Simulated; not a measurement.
System: rocksalt MgO, space group Fm-3m, 2 atoms in the primitive cell, relaxed with r2SCAN; unstrained, cubic a = 4.204 Å. The cell is strained along y with the other two lengths held; symmetry fixes the atoms. Points keep the names of the unstrained cell; those that the strain makes unlike carry their directions on the cubic axes x, y, z. r2SCAN, built-in PAW set, no spin polarisation, no spin-orbit coupling, 10×10×10 k mesh, 500 eV cutoff, fixed occupations.

At 0 % the lowest conduction levels at the points plotted lie 5.68 eV (Γ), 8.86 eV (L), 10.05 eV (X [100]/[001]) and 10.05 eV (X [010]) above the valence top at Γ.

> How does each level move from 0 % to +5.99 %?

Γ falls by 0.66 eV, L falls by 0.47 eV, X [100]/[001] falls by 0.32 eV and X [010] rises by 0.25 eV. Unstrained, the X points are equivalent. At +5.99 % the lowest conduction level is 9.73 eV at X [100]/[001] and 10.30 eV at X [010] above the valence top, a splitting of 0.58 eV, or 96 meV for each 1 % of strain on average. The lowest is the one at Γ, over the whole range, so among these points the gap stays direct.

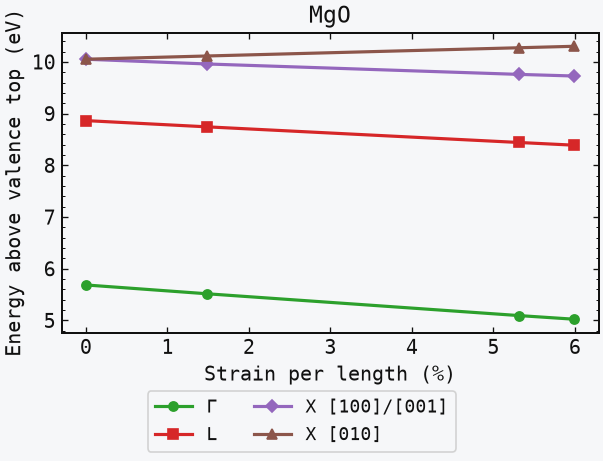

Lowest conduction level at each named k point, counted from the valence-band top at Γ.

| strain | Γ (eV) | L (eV) | X [100]/[001] (eV) | X [010] (eV) |
| --- | --- | --- | --- | --- |
| 0 % | 5.68 | 8.86 | 10.05 | 10.05 |
| +1.49 % | 5.51 | 8.74 | 9.96 | 10.11 |
| +5.31 % | 5.09 | 8.44 | 9.76 | 10.27 |
| +5.99 % | 5.02 | 8.39 | 9.73 | 10.30 |

The strain splits the threefold valence top at Γ, and levels count from its highest part. The PAW data sets were made with another functional. LDA, GGA and most meta-GGA functionals understate gaps. The usual form of MgO is rocksalt.

Timing: 4 timed runs behind this (r2SCAN single point; inputs of 2 atoms) needed 0.79 to 1.4 s of wall time each, on 4 threads of Arm Neoverse V1 or Intel Xeon 6975P-C (Granite Rapids). Launch command: `dft run input.yaml --threads 4 --pin off --max-ram 5529MiB --backend cpu --events-out ev --progress --plain --runs-dir out`. The hosts were shared, so the times are rough. The program was a development build.
